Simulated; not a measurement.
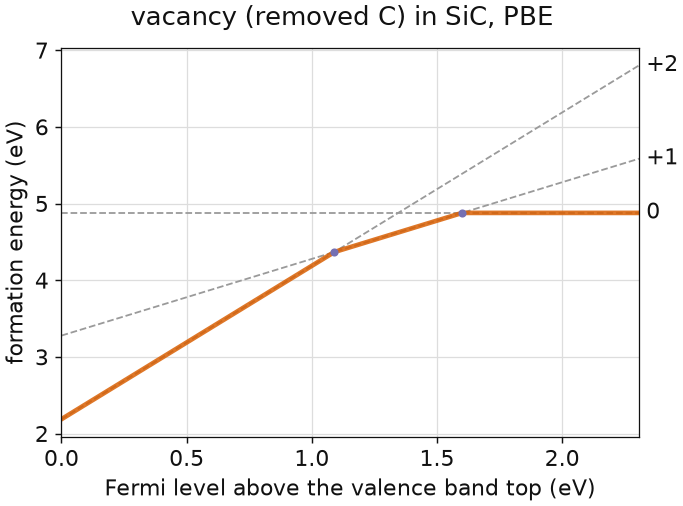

The picture above shows the formation energy of each charge state against the Fermi level for vacancy (removed C) in SiC. The thick line follows the lowest charge state; the axis spans the host's computed gap.

The given structure:
```xyz
4
Lattice="3.0919 0.0000 0.0000 -1.5460 2.6777 0.0000 0.0000 0.0000 5.0743" Properties=species:S:1:pos:R:3 pbc="T T T"
Si    0.0000    1.7851    2.5351
Si    1.5459    0.8926    5.0723
C     0.0000    1.7851    4.4420
C     1.5459    0.8926    1.9049
```

Method: charge states of a point defect in a periodic supercell, each relaxed, energies over the elements' standard states with the Fermi level at the host's valence band top, point-charge and potential alignment terms added, no band filling term, levels over that top; plane waves with PAW datasets; energies extrapolated to zero smearing. Level: PBE, allowed.

- host atoms in supercell: 48
- wave cutoff: 420 eV
- k mesh: 2×2×2
- occupations: Gaussian
- smearing width: 0.01 eV
- k shift: (0, 0, 0) (mesh steps)
- start displacement: 0 Å
- defect kind: vacancy
- removed element: C
- defect place: (0.3333, 0.6667, 0.8754) (fraction of the host cell vector)
- host gap: 2.307 eV
- static dielectric xx yy zz: (10.21, 10.21, 11.38)

Q: Where do the charge transition levels lie?

A: The stable charge changes at 1.09 eV (+2/+1) and 1.60 eV (+1/0) above the valence band top.

Q: Which charge is stable in p-type, intrinsic and n-type conditions?

A: Of the charges run, the lowest is +2 at the valence band top, +1 at mid-gap and 0 at the conduction band bottom, 2.31 eV higher.

Limits of the calculation: a crossing between the sampled k points may be missed; charged cell in a neutralising background; coarse k mesh; narrow smearing for a metal; potential alignment in doubt; small supercell; symmetry that the supercell leaves at the site kept.

Wall-clock times: PBE single point (48 atoms), 1.2 s; PBE relaxation (3 runs, 47 atoms), 8.5 to 30 s each. They ran on 4 threads of AMD EPYC 9R45 (Zen 5). Launch command: `dft run input.yaml --threads 4 --pin off --max-ram 8192MiB --backend cpu --events-out ev --progress --plain --runs-dir out`. The times give a sense of scale, and aren't a controlled comparison. The machines were shared, and the program was a development build.
